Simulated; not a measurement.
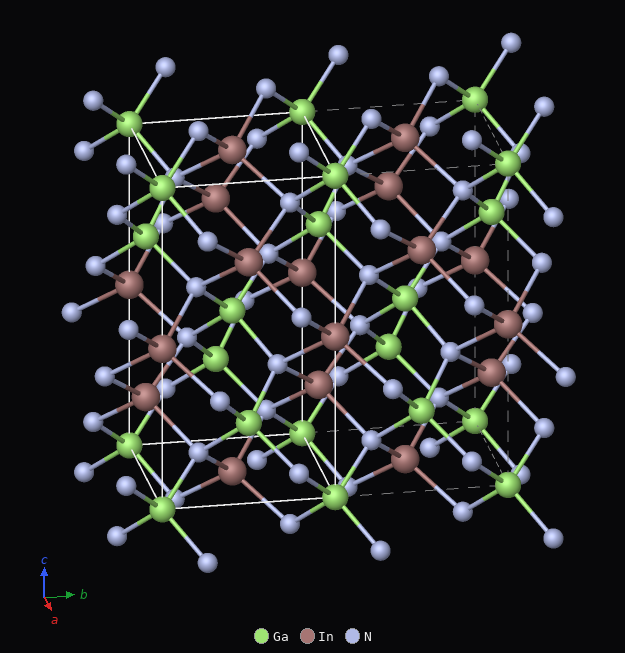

Structure drawing (ball-and-stick), viewed from a general direction. 1×2×1 cells are drawn; the solid outline is the conventional unit cell. Some atoms of the next cells are drawn as well.

Edges and angles: a = 4.763 Å, b = 4.763 Å, c = 9.361 Å, α = 90.00°, β = 90.00°, γ = 90.00°.

Sticks mark Ga–N up to 2.47 Å, In–N up to 2.71 Å (cut-off distances).

The composition is InGaN2.

**What are the crystal system and the lattice centring?**

Body-centred tetragonal.

**Give the space group.**

I-42d (No. 122), with Ga on 4a, In on 4b and N on 8d.

**To which atoms is each N bonded?**

Two Ga and two In in a distorted tetrahedral arrangement (about 2.0 Å to Ga, 2.2 Å to In).

**What is the coordination of Ga?**

Four N in a tetrahedral arrangement at about 2.0 Å.

**How do the bonded atoms link up through the crystal?**

The bonds build a three-dimensional framework.

Provenance: a structure listed in the Materials Project, with elements exchanged, so it need not be a known form of the compound. This is the structure after a relaxation with DFT PBEsol, scalar-relativistic, plane waves, PAW.

The PBEsol cell relaxation behind this (16 atoms in its input) took 86 s of wall time on 2 threads of Intel Xeon 6975P-C (Granite Rapids), with a peak memory of 1.3 GiB. The command was `dft run input.yaml --threads 2 --pin off --max-ram 5120MiB --backend cpu --events-out ev --progress --plain --runs-dir out`. The host was shared, so the time is rough. The program was a development build.
